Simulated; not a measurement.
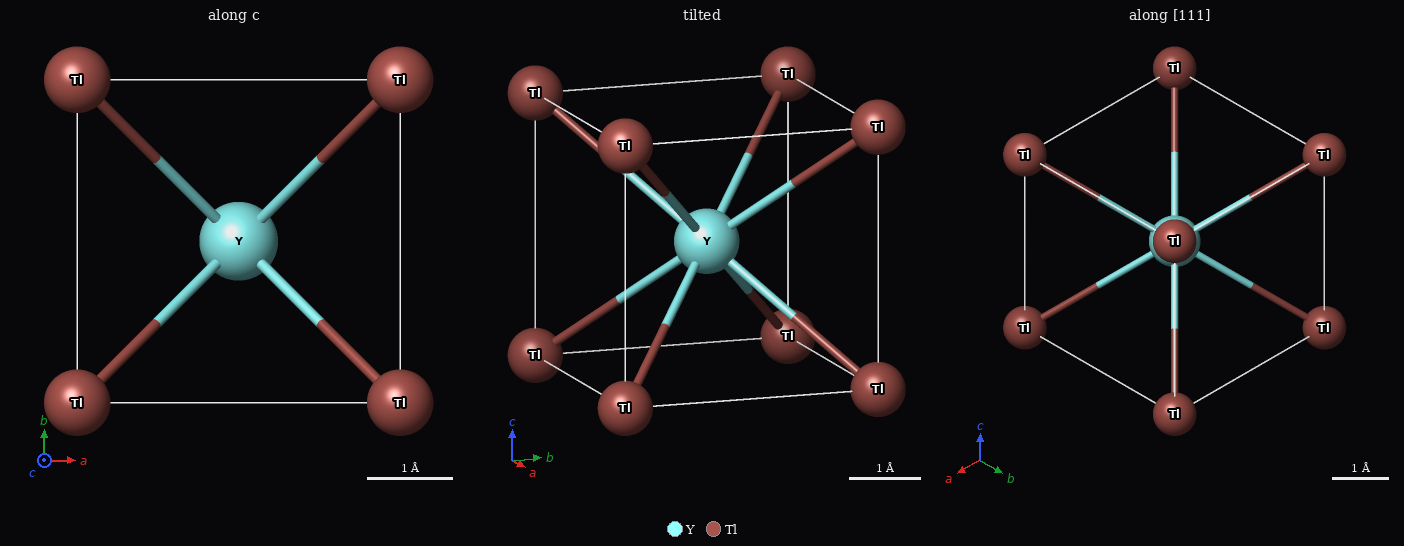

Structure drawing (ball-and-stick), viewed along the c axis, slightly off an axis and along [111]. The wireframe shows the conventional unit cell.

The composition is YTl.

**Identify the structure type.**

Caesium chloride (CsCl, B2) type.

**What is Y bonded to?**

Each Y has eight Tl in a cubic arrangement at about 3.3 Å.

**Is the bonded network molecular, chain-like, layered or three-dimensional?**

The bonds build a three-dimensional framework.

The initial geometry was a structure as deposited in the Crystallography Open Database. The cell was then strained or its atoms displaced on purpose. It went into a calculation with the program.

At this level of theory the cell isn't at rest (stretched, at -5 GPa), so its distances can differ from those at equilibrium, the more so the softer the solid.

Timing: the run behind this (2 atoms in its input) took 4 s (wall time) on one thread of Arm Neoverse V2, with a peak memory of 0.39 GiB. The host was shared, so the time is rough. The program was a development build.
